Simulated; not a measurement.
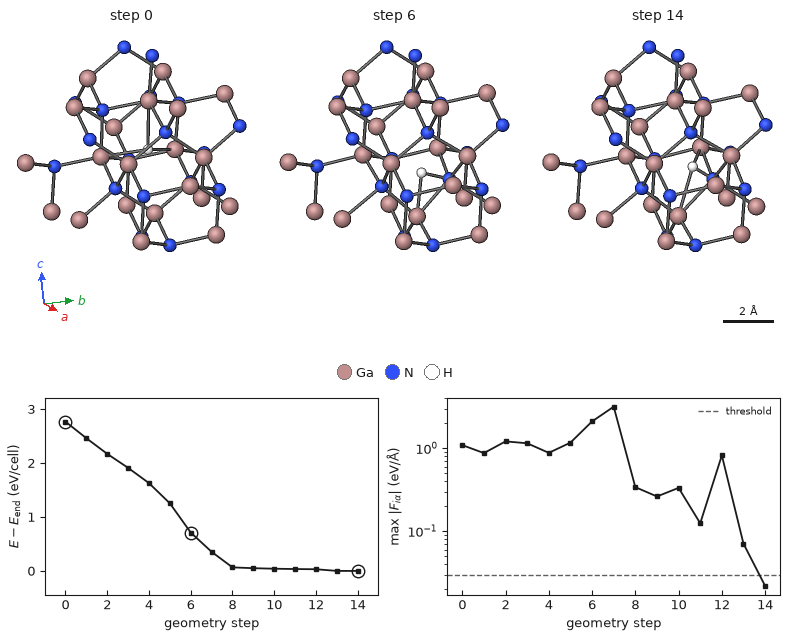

Frames of a relaxation of a defect cell of composition Ga₁₈HN₁₈ (cell charge +1), marked on the history of the run. A ball-and-stick model of the atoms within 5.0 Å of the atom that moves most (axes of the larger cell on standard axes (2 times the calculation's cell) (origin shifted)), seen slightly off an axis.

Atoms near the defect were shaken at random by about 0.05 Å in each direction, so part of the fall in energy undoes that.

Theory: DFT PBE, scalar-relativistic, plane waves, PAW. Settings: plane-wave cutoff 420 eV; k-point mesh 2 × 2 × 2; occupations gaussian; smearing width 0.02 eV; mesh shifted by (0.5, 0.5, 0.5); no spin polarisation; atoms relaxed in a fixed cell; force threshold 0.03 eV/Å; at most 40 steps.

> What happens along the run?

The H atom moves most: 1.02 Å along [1 2 −3]. By element the largest moves are H 1.02 Å, N 0.19 Å, Ga 0.18 Å. The cell stays as it was. Some distances before and after: H–N 2.182 → 1.041 Å, Ga–H 1.997 → 2.784 Å, Ga–H 2.054 → 2.785 Å, Ga–H 2.572 → 2.065 Å. New near contacts form, among them: H–N (2.18 → 1.04 Å). Among the angles between lasting bonds that change: N–Ga–N 109.6° → 99.3°, N–Ga–N 109.9° → 102.5°, Ga–N–Ga 109.8° → 103.6°. After 14 geometry steps the energy has fallen by 2.768 eV per cell of the calculation. The largest force component goes from 1.1 to 0.022 eV/Å. The run took 2.7 min on 8 threads of Arm Neoverse V2, on a shared host, peak memory 1.7 GiB. From step 0 to 6: the H atom moves most (1.06 Å), energy −2.056 eV per cell of the calculation. From step 6 to 14: the H atom moves most (0.45 Å), energy −0.712 eV per cell of the calculation.

Limits of the set-up: the periodic images lie only 7.7 Å apart, so the values are limited by the cell's size; the cell is charged, on a uniform background, and energies carry no finite-size correction.
